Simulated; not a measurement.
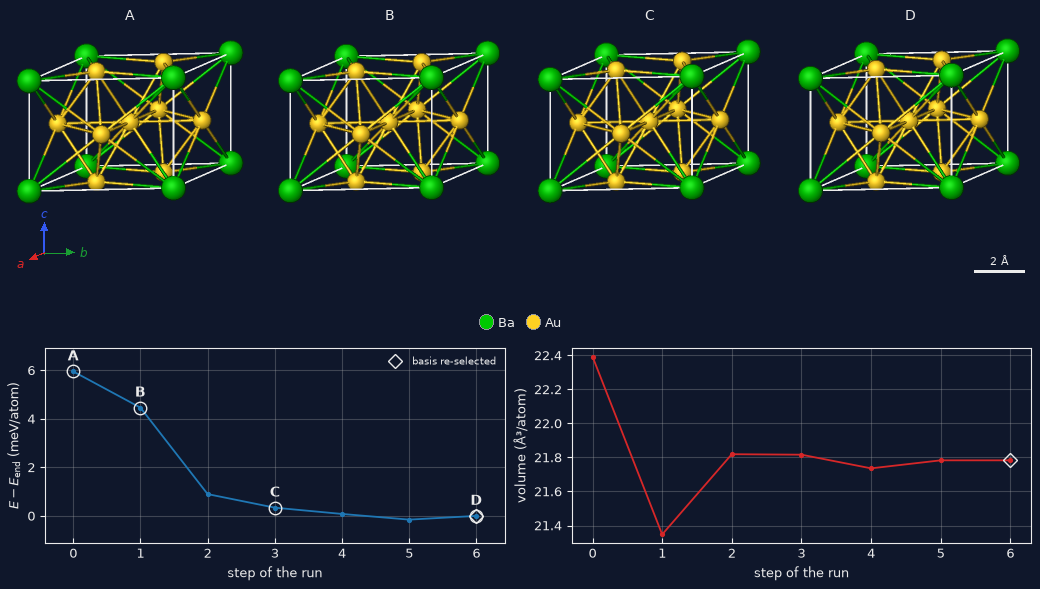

Frames of a relaxation of a crystal of BaAu5 (set up in P6/mmm), marked on the history of the run. A ball-and-stick model of the cell of the calculation, seen slightly off an axis.

All numbers below come from DFT PBE+D3(BJ), scalar-relativistic, plane waves, PAW. (plane-wave cutoff 420 eV; k-point mesh 9 × 9 × 8; occupations gaussian; smearing width 0.1 eV; no spin polarisation; cell and atoms relaxed; force threshold 0.01 eV/Å; at most 80 steps)

**What happens along the run?**

No atom moves by more than 0.005 Å relative to the cell. The volume changes by −2.7 %, with a = b 5.855 → 5.725 Å (−2.2 %), c 4.525 → 4.605 Å (+1.8 %). Among the contacts that change: Au–Ba 3.381 → 3.305 Å, Au–Au 2.928 → 2.862 Å, Au–Ba 3.700 → 3.674 Å, Au–Au 2.824 → 2.834 Å. The space group stays P6/mmm (No. 191). Over 5 accepted moves (6 points after the start) the energy falls by 6.0 meV per atom. All forces vanish by symmetry, so only the cell relaxes. Pressure: −1.93 GPa at the start and 0.00 GPa at the end. The SCF was repeated once at an unchanged geometry on a basis and grid sized afresh for the cell, which shifted the energy by 0.2 meV per atom at most. Cost: 4.3 min on 1 thread of Arm Neoverse V2 (shared host), peak memory 0.71 GiB. From step 0 to 1: volume −4.7 %, energy −1.5 meV per atom. From step 1 to 3: volume +2.2 %, energy −4.1 meV per atom. From step 3 to 6: volume −0.2 %, energy −0.3 meV per atom.

```csv
step,"E − E(0), meV/atom","pressure, GPa","volume, Å³/atom",note
0,0.00,-1.93,22.393,
1,-1.49,2.42,21.347,
2,-5.05,0.13,21.819,
3,-5.61,0.02,21.816,
4,-5.87,0.13,21.736,
5,-6.10,-0.01,21.783,
6,-5.95,0.00,21.783,"same geometry, new basis"
```
